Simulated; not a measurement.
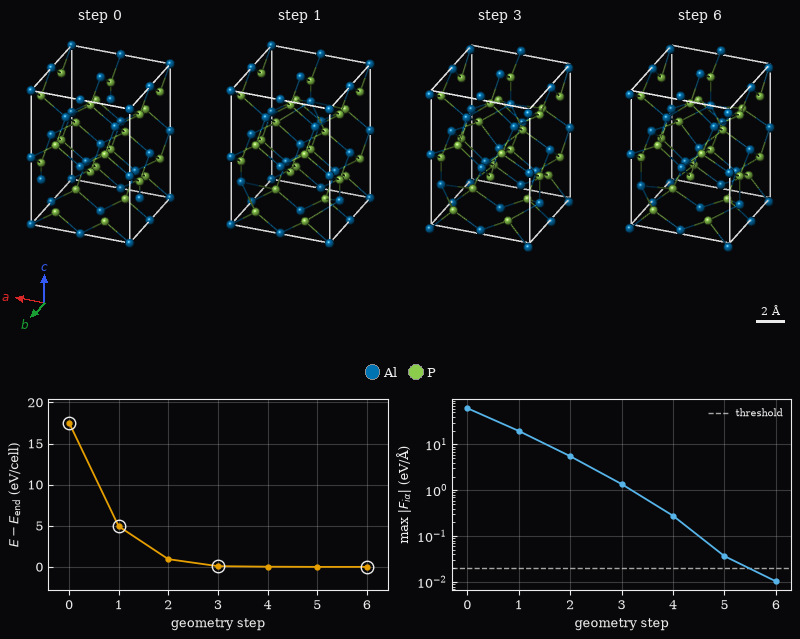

Frames of a relaxation of a defect cell of composition Al7P8 (cell charge −3) (started half-way along a vacancy jump, in the symmetry of that start), marked on the history of the run. A ball-and-stick model of the conventional cell (2 times the calculation's cell), seen from a free direction. Lengths and directions refer to the drawn axes.

Theory: DFT PBE, scalar-relativistic, plane waves, PAW.

The input:
```yaml
crystal:
  lattice:
    - [-5.5068011416, 5.5068011416, 0.0]
    - [-5.5068011416, 0.0, 5.5068011416]
    - [0.0, 5.5068011416, 5.5068011416]
  atoms:
    - { symbol: Al, position: [-0.25, 0.5, 0.0] }
    - { symbol: Al, position: [0.5, 0.0, 0.0] }
    - { symbol: Al, position: [0.5, 0.5, 0.5] }
    - { symbol: Al, position: [0.0, 0.0, 0.0] }
    - { symbol: Al, position: [0.0, 0.5, 0.5] }
    - { symbol: Al, position: [0.5, 0.0, 0.5] }
    - { symbol: Al, position: [0.0, 0.0, 0.5] }
    - { symbol: P, position: [0.625, 0.625, 0.125] }
    - { symbol: P, position: [0.125, 0.625, 0.125] }
    - { symbol: P, position: [0.625, 0.125, 0.125] }
    - { symbol: P, position: [0.625, 0.625, 0.625] }
    - { symbol: P, position: [0.125, 0.125, 0.125] }
    - { symbol: P, position: [0.125, 0.625, 0.625] }
    - { symbol: P, position: [0.625, 0.125, 0.625] }
    - { symbol: P, position: [0.125, 0.125, 0.625] }
total_charge: -3
basis:
  ecutwfc: 420
kpoints:
  mp_grid: { grid: [4, 4, 4] }
hamiltonian:
  xc: pbe
scf:
  occupations: { method: gaussian, width: 0.05 }
output:
  forces: true
  stress: true
  eigenvalues: true
  write_density: true
  write_potential: true
  elf: true
  volumetric_format: npy
relax:
  adjacent_minimum: "off"
  f_tol: 0.02
  max_steps: 60
  escape_saddle: false
```

Command:
```bash
dft run input.yaml --threads 4 --pin off --max-ram 9216MiB --backend cpu --events-out ev --progress --plain --runs-dir out
```

Describe the path.

Answer. The energy falls by 17.552 eV per cell of the calculation in 6 geometry steps. The largest force component goes from 62 to 0.01 eV/Å. Al1 moves most: 0.52 Å along −c. Largest moves by element: Al 0.52 Å, P 0.44 Å. The cell doesn't change. Near-neighbour distances that change, for instance: Al1–P8 1.377 → 2.341 Å, Al1–P10 3.078 → 2.654 Å, Al4–P15 2.385 → 2.518 Å, Al4–P9 2.385 → 2.282 Å. Among the angles between lasting bonds that change: P11–Al5–P13 109.5° → 91.1°, P9–Al5–P11 109.5° → 124.8°, Al4–P9–Al5 109.5° → 95.1°. From step 0 to 1: Al1 moves most (0.19 Å), energy −12.616 eV per cell of the calculation. From step 1 to 3: P9 moves most (0.39 Å), energy −4.848 eV per cell of the calculation. From step 3 to 6: Al1 moves most (0.11 Å), energy −88.2 meV per cell of the calculation.

| step | E − E(0), meV/atom | largest force component, eV/Å |
| --- | --- | --- |
| 0 | 0.00 | 61.9232 |
| 1 | -841.04 | 19.7803 |
| 2 | -1107.46 | 5.5662 |
| 3 | -1164.25 | 1.3746 |
| 4 | -1168.59 | 0.2800 |
| 5 | -1170.10 | 0.0369 |
| 6 | -1170.14 | 0.0104 |

Limits of the set-up: the periodic images lie only 7.8 Å apart, so the values are limited by the cell's size; the cell is charged, on a uniform background, and energies carry no finite-size correction.

Timing: the PBE relaxation behind this (15 atoms in its input) took 1.8 min (wall time) on 4 threads of Arm Neoverse N1, with a peak memory of 0.82 GiB. The host was shared with other jobs. The program was a development build.
